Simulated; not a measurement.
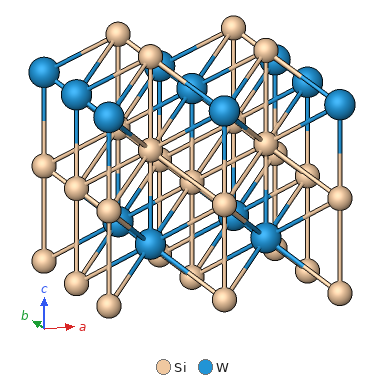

System: O on a slab of content Si₂W. The picture shows the clean slab (repeated in the plane, vacuum cut away).

Starting cell:
```
CELL_PARAMETERS angstrom
3.20250 0.00000 0.00000
0.00000 3.20250 0.00000
0.00000 0.00000 23.49490
ATOMIC_POSITIONS crystal
Si 0.00000 0.00000 0.36178
W 0.50000 0.50000 0.41684
Si 0.00000 0.00000 0.47189
Si 0.50000 0.50000 0.52567
W 0.00000 0.00000 0.58039
Si 0.50000 0.50000 0.63389
```

One of the inputs:
```
crystal:
  lattice:
    - [3.2024995621, 0.0, 0.0]
    - [0.0, 3.2024995621, 0.0]
    - [0.0, 0.0, 25.4948902205]
  atoms:
    - { symbol: Si, position: [0.0, 0.0, 0.3334001412] }
    - { symbol: W, position: [0.5, 0.5, 0.3841362679] }
    - { symbol: Si, position: [0.0, 0.0, 0.4348723945] }
    - { symbol: Si, position: [0.5, 0.5, 0.4844341095] }
    - { symbol: W, position: [0.0, 0.0, 0.5348591188] }
    - { symbol: Si, position: [0.5, 0.5, 0.5841633354] }
    - { symbol: O, position: [0.0, 0.5, 0.6139732304] }
basis:
  ecutwfc: 420
kpoints:
  mp_grid: { grid: [9, 9, 1] }
hamiltonian:
  xc: pbesol
scf:
  occupations: { method: gaussian, width: 0.1 }
output:
  forces: true
  eigenvalues: true
  write_density: true
  write_potential: true
  elf: true
  volumetric_format: npy
relax:
  adjacent_minimum: "off"
  f_tol: 0.03
  max_steps: 70
  constraints: [{ sites: [0, 1, 2] }]
efield:
  axis: 3
  dipole_correction: true
  ramp_width: 0.04
```

Run as:
```bash
dft run input.yaml --threads 1 --pin off --max-ram 2560MiB --backend cpu --events-out ev --progress --plain --runs-dir out
```

How it was computed, with an electronic-structure code: adsorption at several starting sites on a slab cut from the named crystal, one adsorbate a surface cell, the lower planes held, the adsorption energy counts from the clean slab and the free, spin-polarised adsorbate, negative where bound, plane waves with PAW datasets, Γ-centred k mesh. Level: PBEsol, no spin polarisation.

```
                   setting             value
           crystal formula              Si2W
crystal space group number               139
            Miller index h                 0
            Miller index k                 0
            Miller index l                 1
                 top plane                Si
              bottom plane                Si
                    planes                 6
              surface cell            (1, 1)
     slab thickness as cut            6.49 Å
                    vacuum              17 Å
              surface area          10.26 Å²
               wave cutoff            420 eV
                    k mesh             9×9×1
               occupations          Gaussian
            smearing width            0.1 eV
                  boundary  dipole corrected
                 adsorbate                 O
```

Sites are named by a rule of distances and placed in fractions of the cell vectors a and b; the slab's top layers relax too; key: 1 = top site at (0.50, 0.50); 2 = bridge site at (0.00, 0.50); 3 = hollow over site at (0.00, 0.00).

Describe the result: the adsorption energy of each starting site.

Among these starts the lowest is no. 2, at −6.092 eV; the next, no. 1, is 0.726 eV higher.

```
starting site  adsorption energy (eV)  height over highest slab atom (Å)  dipole change (e Å)
        no. 1                  -5.366                              1.543               -0.290
        no. 2                  -6.092                              0.849               -0.047
        no. 3                  -4.756                              0.683               -0.093
```

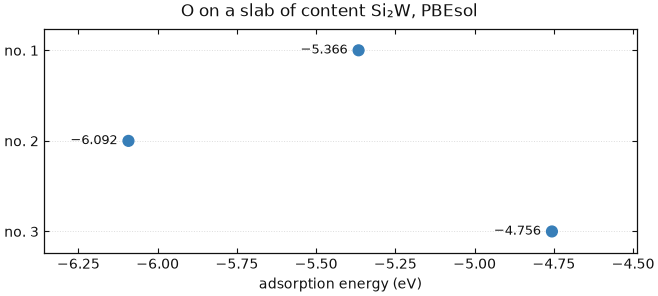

Caveats: no spin polarisation, a magnetic state may lie lower; xc potential rough in thin density.

Run times: 4 timed runs behind this (PBEsol relaxation; inputs of 6 to 7 atoms) needed 24 to 80 s of wall time each, on one thread of Intel Xeon 6975P-C (Granite Rapids) or Intel Xeon Platinum 8488C (Sapphire Rapids). The hosts were shared with other jobs. The program was a development build.
